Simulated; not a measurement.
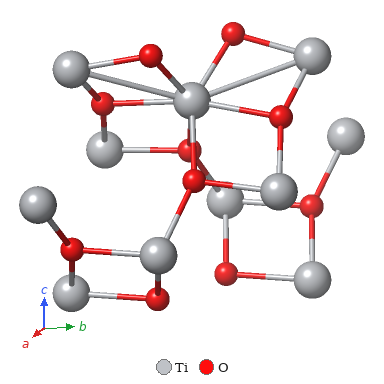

System: Zn on a slab of content TiO₂. The picture shows the clean slab (repeated in the plane, vacuum cut away).

Starting cell:
```xyz
15
Lattice="5.3325 0.0000 0.0000 -2.6663 4.7732 0.0000 0.0000 0.0000 22.3325" Properties=species:S:1:pos:R:3 pbc="T T T"
Ti    2.6662    0.0000    8.5000
O     0.0000    2.7912    8.5000
O     2.6662    1.9820    8.5000
Ti   -1.3332    2.3866    9.8332
O     3.9994    0.4046    9.8332
O    -1.3332    4.3686    9.8332
Ti    0.0000    0.0000   11.1365
O     2.6772    2.8287   11.2502
O    -0.0110    1.9445   11.2502
Ti    1.3331    2.3866   12.7275
O     1.2952    0.3280   12.5055
O     1.3710    4.4452   12.5055
Ti    2.6662    0.0000   13.5922
O     0.1060    2.9809   14.0002
O     2.5602    1.7923   14.0002
```

Calculation: adsorption at several starting sites on a slab cut from the named crystal, one adsorbate a surface cell, the lower planes held, the adsorption energy counts from the clean slab and the free, spin-polarised adsorbate, negative where bound, plane waves with PAW datasets, Γ-centred k mesh. Level: PBEsol, no spin polarisation.

- crystal formula: TiO2
- crystal space group number: 141
- Miller index h: 1
- Miller index k: 1
- Miller index l: 0
- top plane: TiO2
- bottom plane: TiO2
- planes: 5
- surface cell: (1, 1)
- slab thickness as cut: 5.33 Å
- vacuum: 17 Å
- surface area: 25.45 Å²
- wave cutoff: 420 eV
- k mesh: 6×6×1
- occupations: Gaussian
- smearing width: 0.05 eV
- boundary: dipole corrected
- adsorbate: Zn

Sites are named by a rule of distances and placed in fractions of the cell vectors a and b; the slab's top layers relax too; key: 1 = top site at (0.33, 0.62); 2 = hollow site at (0.89, 0.79).

What does the calculation give for the adsorption energy of each starting site?

The adsorbate slid sideways from no. 1 (by 1.9 Å) and no. 2 (by 0.8 Å). Among these starts the lowest is no. 2, at −0.554 eV; no. 1 is 0.164 eV higher.

```json
{"starting site": "no. 1", "adsorption energy (eV)": "-0.390", "height over highest slab atom (Å)": "1.436", "lateral move (Å)": "1.87", "dipole change (e Å)": "-0.029"}
{"starting site": "no. 2", "adsorption energy (eV)": "-0.554", "height over highest slab atom (Å)": "0.861", "lateral move (Å)": "0.85", "dipole change (e Å)": "-0.012"}
```

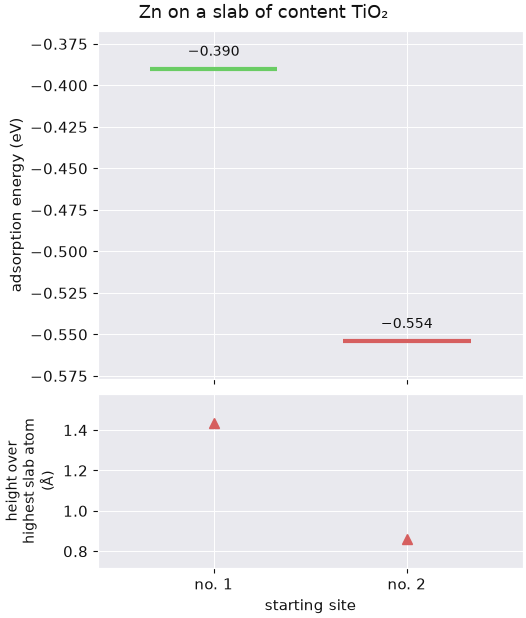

Keep in mind: a crossing between the sampled k points may be missed; no spin polarisation, a magnetic state may lie lower; xc potential rough in thin density.

Cost: 3 timed runs behind this (PBEsol relaxation; inputs of 15 to 16 atoms) took 92 s to 9.5 min of wall time each, on 2 to 4 threads of Intel Xeon 6975P-C (Granite Rapids). Launch command of the longest: `dft run input.yaml --threads 2 --pin off --max-ram 5120MiB --backend cpu --events-out ev --progress --plain --runs-dir out`. The hosts were shared, and the program was a development build.
